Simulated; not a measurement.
The calculation's input:

```
crystal:
  lattice:
    - [0.0, 2.1839935596, 2.1839935596]
    - [2.1839935596, 0.0, 2.1839935596]
    - [2.1839935596, 2.1839935596, 0.0]
  atoms:
    - { symbol: Al, position: [0.0, 0.0, 0.0] }
    - { symbol: "N", position: [0.75, 0.75, 0.75] }
basis:
  ecutwfc: 420
kpoints:
  mp_grid: { grid: [10, 10, 10] }
hamiltonian:
  xc: pbesol
scf:
  occupations: { method: gaussian, width: 0.05 }
output:
  forces: true
  stress: true
  eigenvalues: true
  write_density: true
  write_potential: true
  elf: true
  volumetric_format: npy
```

Launched as:

```sh
dft run input.yaml --threads 1 --pin off --max-ram 2560MiB --backend cpu --events-out ev --progress --plain --runs-dir out
```

Below, planes, directions and counts refer to the conventional cell (a = 4.37 Å, b = 4.37 Å, c = 4.37 Å, α = 90.00°, β = 90.00°, γ = 90.00°).

Space group F-43m; a cell that goes back to a database of computed crystals (as listed there, or changed since), not necessarily the ambient phase.

These are results of an electronic-structure code, DFT PBEsol, scalar-relativistic, plane waves, PAW, not measurements.

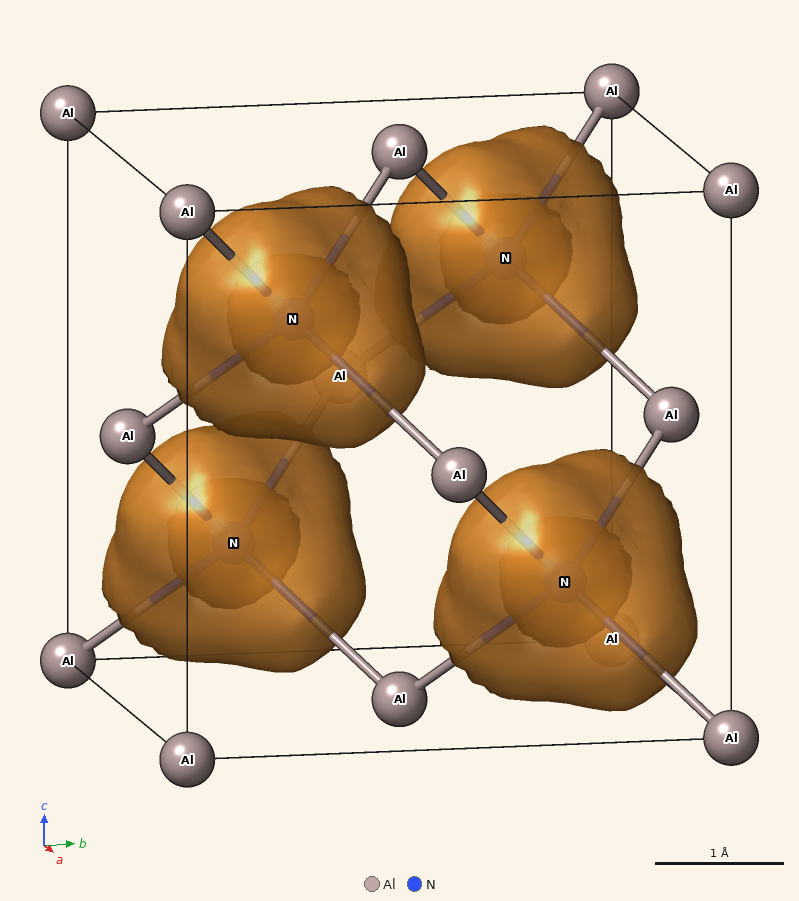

AlN. Isosurface of the electron localisation function at 0.75 (orange), seen slightly off an axis. Core shells and regions of very low density are left out. Sticks mark near contacts.

Core electrons are frozen (PAW), and the valence fields are smoothed inside the atomic spheres.

**Describe the localisation domains.**

The surface consists of four regions on N in which the atom's valence shell and bonds are merged, counted in one cell of 8 atoms. Regions shared between cells count once. Profiles from the grid: Al–N (1.89 Å): the ELF peaks at about 0.90 in the valence shell of N, 0.8 Å from its nucleus, and is about 0.85 at the midpoint.

Timing: the PBEsol single point behind this (2 atoms in its input) took 2.3 s (wall time) on one thread of Intel Xeon at 2.7 GHz, with a peak memory of 0.3 GiB. The host was shared with other jobs. The program was a development build.
